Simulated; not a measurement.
**YIn₃: band-structure calculation**

YIn₃ (Pm-3m, 4 atoms in the cell), computed with DFT PBEsol, scalar-relativistic, plane waves, PAW, no spin polarisation.

The structure derives from an entry of the Crystallography Open Database.

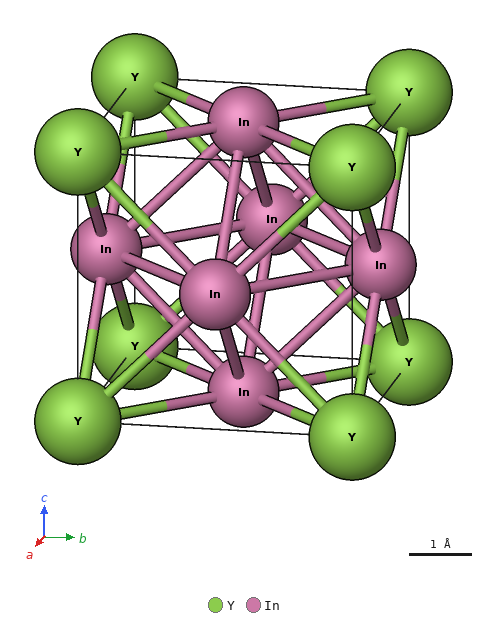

The structure (ball-and-stick view of the cell of the calculation, seen slightly off an axis). An atom can appear more than once, as a periodic image. Near neighbours in the periodic cell (some may lie outside the picture): Y has 12 In at 3.23 Å; In has 8 In at 3.23 Å and 4 Y at 3.23 Å.

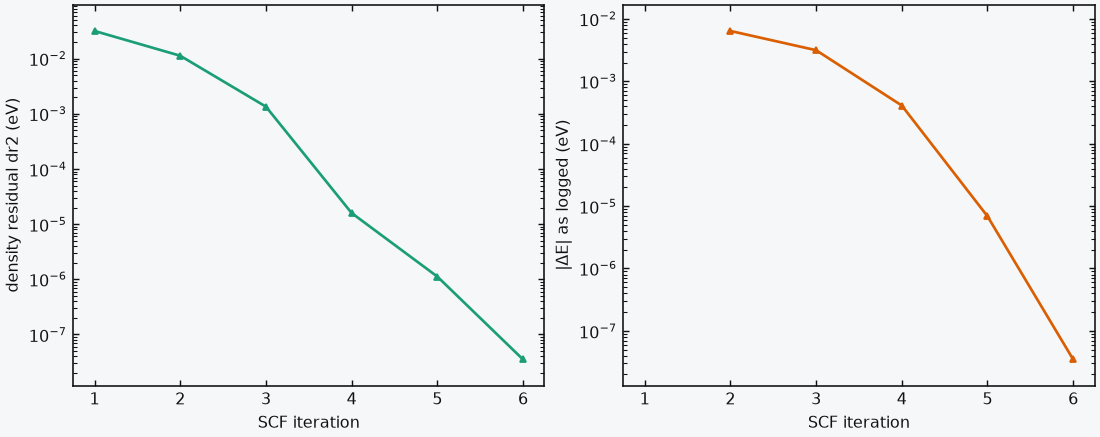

Convergence of the self-consistent field: density residual dr2 and size of the energy change against the SCF iteration. The residual falls at every step.

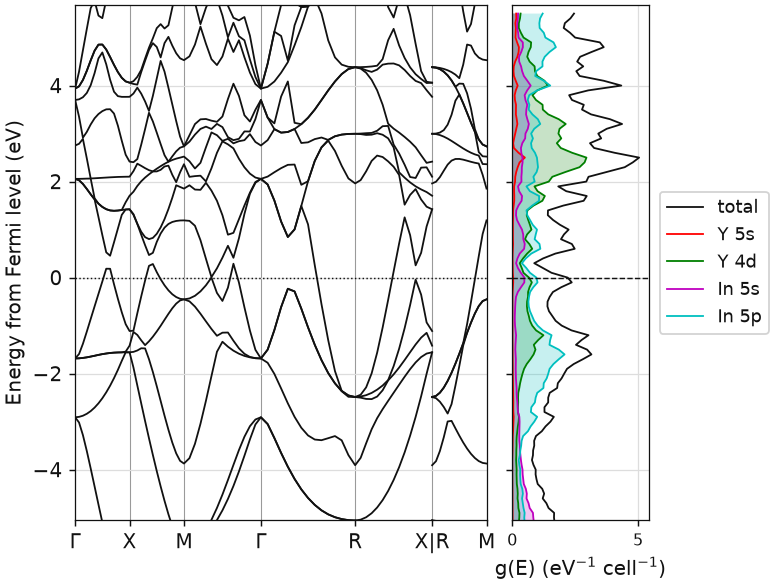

Band structure along Γ–X–M–Γ–R–X|R–M and density of states (projected on Löwdin-orthogonalised atomic shells), with energies from the Fermi level. Bands cross the Fermi level: a metal at this level of theory.

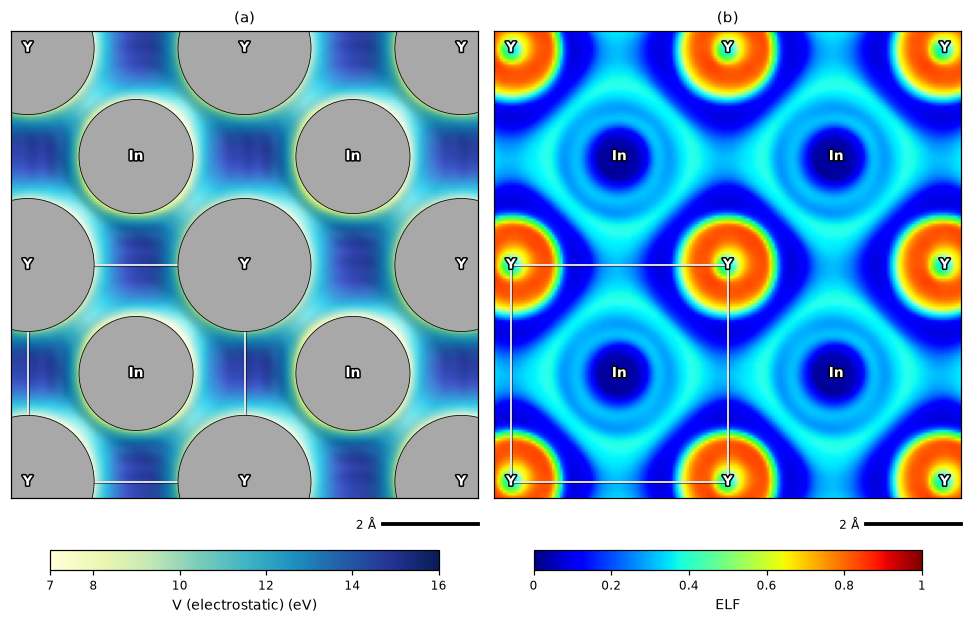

(a) electrostatic potential (local pseudopotential plus Hartree) felt by an electron; (b) ELF on the (100) plane of the conventional cell. Grey discs, where drawn, cover atomic cores. Y–In (3.23 Å): the ELF is about 0.25 at the midpoint and 0.10 at its lowest between the atoms; no localised pair between them. The strong features right at Y lie inside the PAW spheres (semicore, d or f shells) and say nothing about bonding. Outside the cores the potential energy rises away from the atoms and is highest about 2.3 Å from the nearest atoms; outside the discs it spans about 7 eV, and its zero is arbitrary. Core electrons are frozen (PAW), so the fields are smoothed inside the atomic spheres.

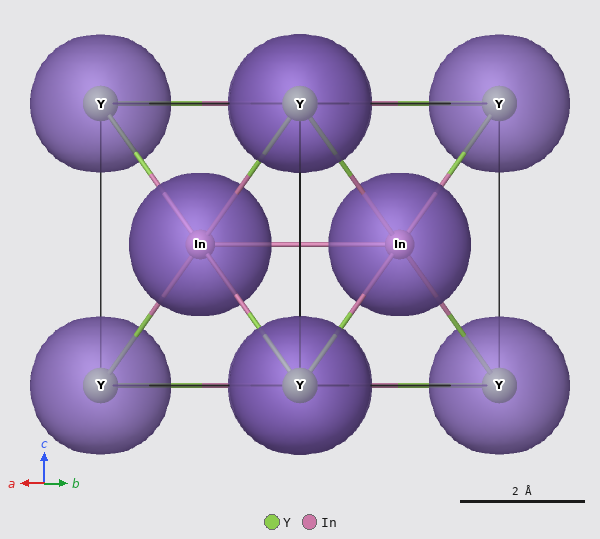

Isosurface of the valence charge density (pseudo) at 0.3 e/Å³ (purple), seen along [110]. Sticks mark near contacts. The outline is the cell set on symmetry axes. At this value the density breaks into separate islands; it holds about 80 % of the electrons treated as valence (semicore included). It is pinched off along the Y–In (3.23 Å) and In–In (3.23 Å) contacts. On the grid the lowest density along these lines, outside the cores, is 0.14 e/Å³ (Y–In, 3.23 Å) and 0.16 e/Å³ (In–In, 3.23 Å).

These pictures come from the run below.

### Input file
```yaml
crystal:
  lattice:
    - [4.5648611764, 0.0, 0.0]
    - [0.0, 4.5648611764, 0.0]
    - [0.0, 0.0, 4.5648611764]
  atoms:
    - { symbol: "Y", position: [0.0, 0.0, 0.0] }
    - { symbol: In, position: [0.0, 0.5, 0.5] }
    - { symbol: In, position: [0.5, 0.0, 0.5] }
    - { symbol: In, position: [0.5, 0.5, 0.0] }
basis:
  ecutwfc: 420
kpoints:
  mp_grid: { grid: [10, 10, 10] }
  band_path:
    path:
      - [[0.0, 0.0, 0.0], [0.0, 0.5, 0.0], [0.5, 0.5, 0.0], [0.0, 0.0, 0.0], [0.5, 0.5, 0.5], [0.0, 0.5, 0.0]]
      - [[0.5, 0.5, 0.5], [0.5, 0.5, 0.0]]
    npoints: 14
hamiltonian:
  xc: pbesol
scf:
  occupations: { method: gaussian, width: 0.1 }
  n_extra_bands: 10
output:
  forces: true
  stress: true
  eigenvalues: true
  populations: true
  dos: { projected: true, de: 0.02, nscf_kmesh: { grid: [15, 15, 15] } }
  bader: true
  write_density: true
  write_potential: true
  elf: true
  volumetric_format: npy
```

Run as:
```bash
dft run input.yaml --threads 1 --pin off --max-ram 2560MiB --backend cpu --events-out ev --progress --plain --runs-dir out
```

### Output
```
scf.n_extra_bands = 10 over 25 filled bands (N_el = 50.0): the run solves 35 bands
Engine: dft, aarch64-unknown-linux-gnu
Pseudopotentials: kind: paw
Pseudopotential: Y, paw, valence charge 11, recommended cutoff 420 eV (normal), Y.paw
Pseudopotential: In, paw, valence charge 13, recommended cutoff 420 eV (normal), In.paw
Functional definition: PBEsol
  exchange = pbesol_x
  correlation = pbesol_c
Crystal: 4 atoms, lattice volume = 95.122 Å³
Basis set: ecut = 420 eV, 1863 PW (Γ), exchange–correlation on 64×64×64 points (8 copies of the dense FFT grid, shifted against one another)
Bands: 35, of which v1, the nominal top of the filled ones, is band 25 counted from 1 (24 counted from 0)
Symmetry: 48 space group operations
Space group: Pm-3m (ITA 221), of the structure as read, at distance tolerance 4.6e-5 Å
k-points: 56 of 1000
Non-local potential: Y, projectors of the file, l = 0: 3, l = 1: 2, l = 2: 2, l = 3: 1
Non-local potential: In, projectors of the file, l = 0: 2, l = 1: 2, l = 2: 2, l = 3: 2
PAW form: soft (Blöchl's): semilocal exchange-correlation on the pseudo side does not see the compensation charge
PAW frozen core: Y, regenerated for the run's functional, and the local potential with it (the file was generated under x = pbe(κ = 0.804, μ = 0.2195149727645171), c = pbe(β = 0.06672455060314922))
PAW frozen core: In, regenerated for the run's functional, and the local potential with it (the file was generated under x = pbe(κ = 0.804, μ = 0.2195149727645171), c = pbe(β = 0.06672455060314922))
PAW one-centre angular grid: Y, 590 points (default); XC on 64 Gauss nodes
PAW one-centre angular grid: In, 590 points (default); XC on 64 Gauss nodes
Initial density: superposition of atomic densities (neutral atoms: chi_scale 0, normalization atom), corrected by the library's trained network
Initial wavefunctions: pseudopotential atomic-orbital guess
Functional: x = pbesol(κ = 0.804, μ = 0.12345679012345678), c = pbesol(β = 0.046)
SCF iter   1: F=—  HF=-20373.277702 eV  |F-HF|=—  |Δ(HF+E_count)|=         —  Δρ=4.08e-3  dr2=3.18e-2  ethr=1.77e-3  ⟨swp⟩=6.6  Hψ=8700  notcnv=0  defer=44
preconditioner: auto → Kerker (q_TF=auto, 2.451 Å⁻¹)  [metal: Δε(μ)=0.068 eV  Ē_g=16.549 eV  σ=0.100 eV  W_gap=0.36  n_scr=26 (ndim 8)  ℏωp=26.4 eV  f_vac=0.000  D(μ)=1.88/eV (n_scr^D=6)]
SCF iter   2: F=—  HF=-20373.271275 eV  |F-HF|=—  |Δ(HF+E_count)|=   6.43e-3  Δρ=2.09e-3  dr2=1.13e-2  ethr=6.35e-5  ⟨swp⟩=1.0  Hψ=2408  notcnv=0  defer=51
SCF iter   3: F=—  HF=-20373.268115 eV  |F-HF|=—  |Δ(HF+E_count)|=   3.16e-3  Δρ=6.53e-4  dr2=1.35e-3  ethr=2.25e-5  ⟨swp⟩=1.9  Hψ=2059  notcnv=0  defer=51
SCF iter   4: F=—  HF=-20373.267704 eV  |F-HF|=—  |Δ(HF+E_count)|=   4.10e-4  Δρ=1.22e-4  dr2=1.59e-5  ethr=2.69e-6  ⟨swp⟩=2.0  Hψ=2120  notcnv=0  defer=51
SCF iter   5: F=—  HF=-20373.267711 eV  |F-HF|=—  |Δ(HF+E_count)|=   6.88e-6  Δρ=3.00e-5  dr2=1.12e-6  ethr=3.19e-8  ⟨swp⟩=2.8  Hψ=2994  notcnv=0  defer=51
SCF iter   6: F=-20373.267711 eV  HF=-20373.267711 eV  |F-HF|=3.42e-10  |Δ(HF+E_count)|=   3.48e-8  Δρ=5.72e-6  dr2=3.52e-8  ethr=2.00e-10  ⟨swp⟩=12.9  Hψ=13710  notcnv=0
SCF 1 converged in 6 iterations: F = -20373.267711 eV  dr2 = 3.52e-8
  greatest PAW one-centre occupation: 0.992 electrons in one spin orbital (limit 2), on the Y atom at site 0 (counted from 0), in its partial waves of l = 0
NSCF: frozen V_eff on 86 k-points
NSCF: frozen V_eff on 120 k-points
SCF converged after 6 iterations
Free energy (F): -20373.267711 eV
Harris-Foulkes:  -20373.267711 eV  (|F-HF|=3.42e-10)
Internal energy: -20373.257957 eV  (E = F + TS)
E sigma→0 (E₀):  -20373.262834 eV
Entropy (-TS):   -0.009754 eV (-2.438 meV/atom)
Fermi energy:    12.056600 eV
--- Per-component energies (eV) ---
  E_band       = -97.841655
  E_kinetic    = 1037.634159
  E_local      = -3565.357158  (includes V_loc(G=0)·N_el)
  E_nonlocal   = 1153.440103
  E_hartree    = 1368.141060
  E_xc         = -816.307149
  E_vxc        = -503.155512  (∫ρ·V_xc dr)
  E_paw        = -15021.391216  (= ΣΔE_a)
  E_vpaw       = -956.679811  (= ΣTr[D̂ρ^β])
  E_aug_tail   = 0.000080  (compensation charges beyond the density's cutoff)
  E_ewald      = -4530.274317
  E_core_change = 0.856480  (= ΣΔE_core)
  E_smearing   = -0.009754  (= −TS)
  E_closure    = 0.000000  (closes the sum)
  Σ components = -20373.267711   (vs F -20373.267711, Δ=0.00e0)
--- Forces (eV/Å), atoms counted from 1 ---
  atom   1  Y     -0.00000000     0.00000000     0.00000000
  atom   2  In     0.00000000    -0.00000000     0.00000000
  atom   3  In     0.00000000    -0.00000000    -0.00000000
  atom   4  In     0.00000000    -0.00000000     0.00000000
  max |Σ_I F_I| component: 6.72e-29 eV/Å
--- Stress (GPa, compression-positive) ---
       -0.030778      -0.000000       0.000000
       -0.000000      -0.030778       0.000000
        0.000000       0.000000      -0.030778
  P = ⅓ Tr σ = -0.0308 GPa (-0.308 kbar)
--- Band table (eV; the first three rows and the last of 56) ---
  k-point 0: bands = ["-30.5405", "-10.6129", "-10.6129", "-10.6129", "-2.7946", "-2.7875", "-2.7875", "-2.7875", "-2.5855", "-2.5855", "-2.4198", "-2.4198", "-2.4198", "-2.3163", "-2.3163", "-2.1504", "-2.1221", "-2.1221", "-2.1221", "2.5111", "9.1477", "9.1477", "10.3727", "10.3727", "10.3727", "14.1135", "14.1135", "14.1135", "14.8082", "15.7561", "15.7561", "15.9932", "15.9932", "15.9932", "18.9290"]
  k-point 1: bands = ["-30.5404", "-10.6173", "-10.6132", "-10.6132", "-2.7841", "-2.7830", "-2.7732", "-2.7732", "-2.5817", "-2.5751", "-2.4232", "-2.4177", "-2.4177", "-2.3245", "-2.3160", "-2.1583", "-2.1396", "-2.1396", "-2.1221", "2.5942", "8.5141", "9.2105", "10.3930", "10.3930", "10.8797", "13.9255", "13.9255", "14.1176", "14.6260", "15.0605", "15.8798", "16.3223", "16.3223", "17.1470", "18.5151"]
  k-point 2: bands = ["-30.5401", "-10.6289", "-10.6140", "-10.6140", "-2.7750", "-2.7501", "-2.7317", "-2.7317", "-2.5715", "-2.5457", "-2.4322", "-2.4125", "-2.4125", "-2.3487", "-2.3155", "-2.1893", "-2.1893", "-2.1810", "-2.1220", "2.8412", "7.4816", "9.4001", "10.4395", "10.4395", "11.6124", "13.4741", "13.6309", "13.6309", "14.1287", "15.4321", "16.5005", "16.8717", "16.8717", "17.6280", "18.3087"]
  k-point 55: bands = ["-30.5377", "-10.6401", "-10.6401", "-10.6401", "-2.6605", "-2.6587", "-2.6587", "-2.6587", "-2.5714", "-2.5714", "-2.5714", "-2.3900", "-2.3900", "-2.3900", "-2.3596", "-2.3596", "-2.1568", "-2.1568", "-2.1568", "6.9979", "6.9979", "6.9979", "8.1487", "9.5697", "9.5697", "9.5697", "14.0189", "15.0531", "15.0531", "16.4396", "16.4396", "16.4396", "20.7795", "20.7795", "20.7795"]
--- Löwdin populations: 4 sites ---
  site symbol       q [e]
     0      Y     10.7357
     1     In     13.0680
     2     In     13.0680
     3     In     13.0680
  spilling = 0.001207 (of n_electrons = 50.000000)
--- Bader charges: 4 sites ---
  site symbol  charge [e]  shift [e]
     0      Y      1.3010     0.0000
     1     In     -0.4337     0.0000
     2     In     -0.4337     0.0000
     3     In     -0.4337     0.0000
  estimated error of the sums over rays = 2.6e-4 e
```

### File bader_charges.tsv
```
# site	symbol	x_ang	y_ang	z_ang	partial_charge_e	electrons	volume_ang3	relative_density_drop	shared_charge_e	partial_wave_shift_e
# quadrature_error_electrons = 2.6e-4
0	Y	0.0000	0.0000	0.0000	1.30098	37.69902	17.68	-	1.30098	0.00000
1	In	0.0000	2.2824	2.2824	-0.43367	49.43367	25.81	-	-0.43367	0.00000
2	In	2.2824	0.0000	2.2824	-0.43365	49.43365	25.81	-	-0.43365	0.00000
3	In	2.2824	2.2824	0.0000	-0.43365	49.43365	25.81	-	-0.43365	0.00000
```

### File populations.tsv
```
# site	symbol	l	j	q
# orbitals = lowdin
# n_electrons = 50.000000
# spilling = 0.001207
0	Y	0_4S	-	1.938053
0	Y	0_5S	-	0.336901
0	Y	1_4P	-	5.969136
0	Y	2_4D	-	2.491599
1	In	0_5S	-	1.111605
1	In	1_5P	-	1.980584
1	In	2_4D	-	9.975799
2	In	0_5S	-	1.111605
2	In	1_5P	-	1.980584
2	In	2_4D	-	9.975799
3	In	0_5S	-	1.111605
3	In	1_5P	-	1.980584
3	In	2_4D	-	9.975799
```

### Results in brief

| quantity | value |
| --- | --- |
| outcome | converged |
| space group (tolerance 0.01 Å) | Pm-3m (221) |
| electrons treated | 50 |
| free energy | −20373.2677 eV |
| Fermi energy | 12.057 eV |
| gap on the k-point mesh | none (metallic) |
| pressure | −0.03 GPa |
| largest force (length of the vector) | under 0.001 eV/Å |
| hardware | 1 thread of Arm Neoverse V1, 24 GiB of memory available, shared host |
| wall time | 47 s |
| peak memory | 0.49 GiB |
